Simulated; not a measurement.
System: ZnPt.

```yaml
crystal:
  lattice:
    - [2.86400, 0.00000, 0.00000]
    - [0.00000, 2.86400, 0.00000]
    - [0.00000, 0.00000, 3.51000]
  atoms:
    - { symbol: Zn, position: [0.50000, 0.50000, 0.50000] }
    - { symbol: Pt, position: [0.00000, 0.00000, 0.00000] }
```

Space group P4/mmm; computed pressure about 2 GPa in this cell; the program warned that a starting moment wasn't kept; spin-polarised, but the moments vanished.

Level of theory: DFT, PBE, PAW with the program's default frozen-core files, scalar-relativistic.

What can the converged valence pseudo-density and electron localisation function tell about the bonding?

Answer. Zn–Pt (2.68 Å): ρ at the midpoint is about 0.33 e/Å³; the ELF is about 0.30 at the midpoint: no localised pair shows between them.
Zn–Zn (2.86 Å): ρ is about 0.15 e/Å³ halfway; the ELF is about 0.20 at the midpoint (no localised pair shows between them).
Pt–Pt (2.86 Å): ρ at the midpoint is about 0.34 e/Å³; the ELF is about 0.30 at the midpoint; no localised pair shows between them.

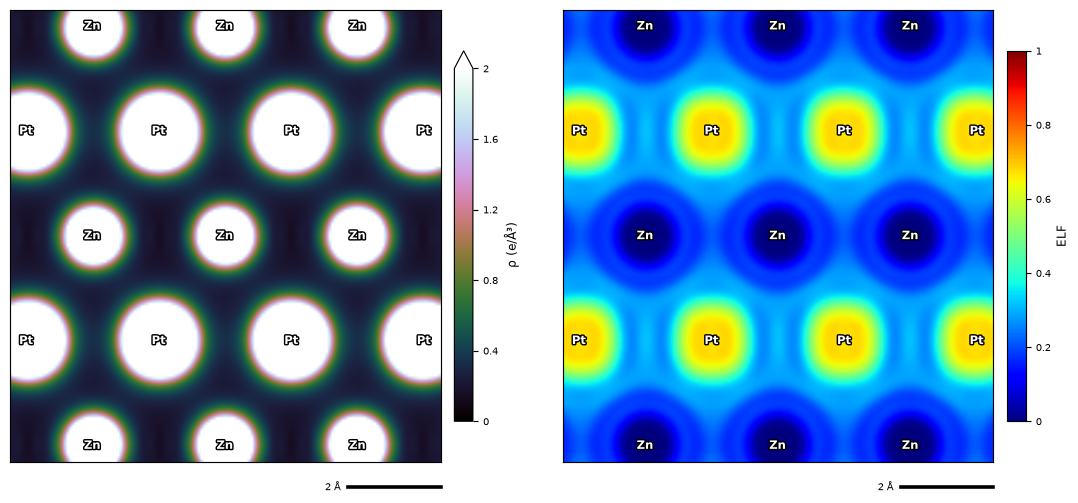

Computed valence pseudo-density and electron localisation function on the (101̄) plane of the conventional cell, in this order. 

Cost: the run behind this (2 atoms in its input) took 14 s (wall time) on one thread of Arm Neoverse V1, with a peak memory of 0.37 GiB. Launch command: `dft run input.yaml --threads 1 --pin off --max-ram 3072MiB --backend cpu --events-out ev --progress --plain --runs-dir out`. The host was shared, so the time is rough. The program was a development build.
